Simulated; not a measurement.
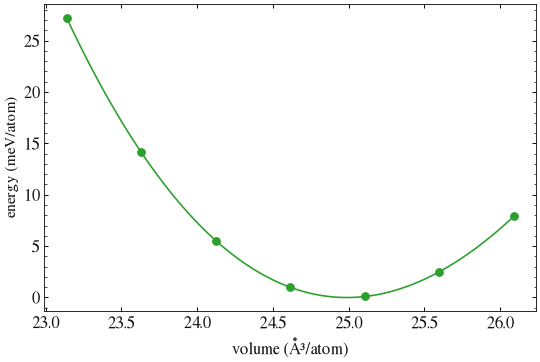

Plotted: energy against volume.

Calculation: plane-wave DFT, no spin polarisation; energies at scaled volumes of the given cell, shape and fractions fixed, counted from the fit's minimum, third-order Birch-Murnaghan fit. Level: PBE.

**For which of these solids was it computed?**
A. KLuS₂, R-3m (No. 166)
B. AlAu₂, I4/mmm (No. 139)
C. HRh, Fm-3m (No. 225)

A, KLuS₂: energy from 0.10 meV/atom to 27.22 meV/atom, V0 24.99 Å³/atom, B0 56 GPa. The others give: AlAu₂, energy from 0.44 meV/atom to 62.13 meV/atom, V0 16.85 Å³/atom, B0 132 GPa; HRh, energy from 0.49 meV/atom to 33.13 meV/atom, V0 8.237 Å³/atom, B0 230 GPa.

For AlAu₂, limits of the calculation: spin-orbit coupling left out, heavy elements; the atomic fractions, and in a volume scan the shape, are frozen while scaling, which makes layered, chain and framework solids too stiff.

For KLuS₂, limits of the calculation: the atomic fractions, and in a volume scan the shape, are frozen while scaling, which makes layered, chain and framework solids too stiff.

Run times: 3 timed runs behind this (PBE equation of state; inputs of 2 to 4 atoms) needed 4 to 55 s of wall time each, on 2 threads of Arm Neoverse V1. The hosts were shared, so the times are rough. The program was a development build.
